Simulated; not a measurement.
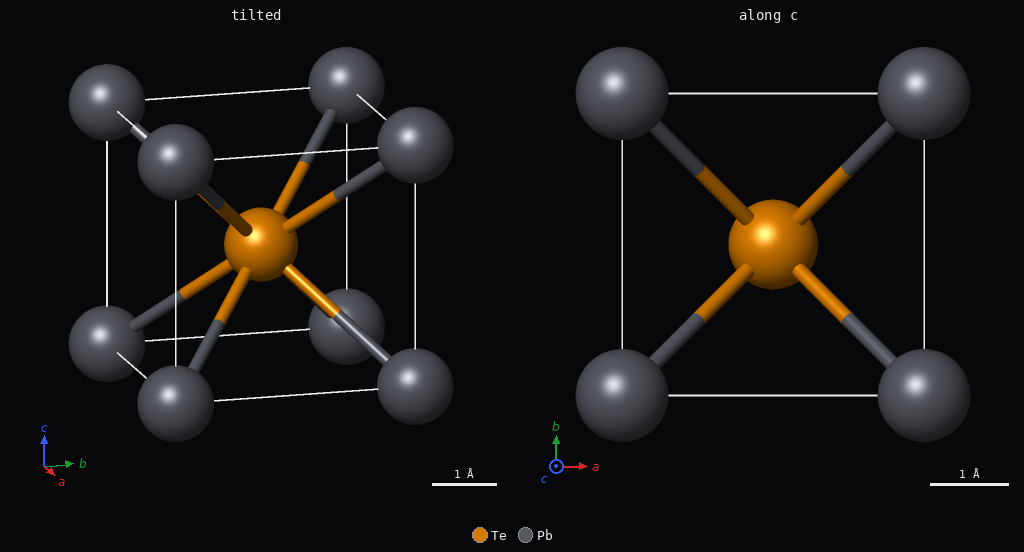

Structure drawing (ball-and-stick), viewed slightly off an axis and along the c axis. The conventional unit cell is drawn as a box.

Sticks mark Pb–Te up to 3.69 Å (cut-off distances).

What is the formula of the compound?

Answer. TePb. The cell holds 1 Te, 1 Pb, counting shared atoms by their share.

Which of the Bravais lattices applies?

Answer. Primitive cubic.

Which space group does it belong to?

Answer. Pm-3m (No. 221), with Te on 1b and Pb on 1a.

Which known structure type is this?

Answer. Caesium chloride (CsCl, B2) type.

What is the coordination of Te?

Answer. Eight Pb in a cubic arrangement at about 3.4 Å.

In how many dimensions do the bonds extend?

Answer. The bonds build a three-dimensional framework.

Origin of the cell: a structure listed in the Materials Project. The cell was then strained or its atoms displaced on purpose. It was the input of a calculation with the program.

Run time: the PBEsol single point behind this (2 atoms in its input) took 4.3 s of wall time on one thread (processor not recorded). The program was a development build.
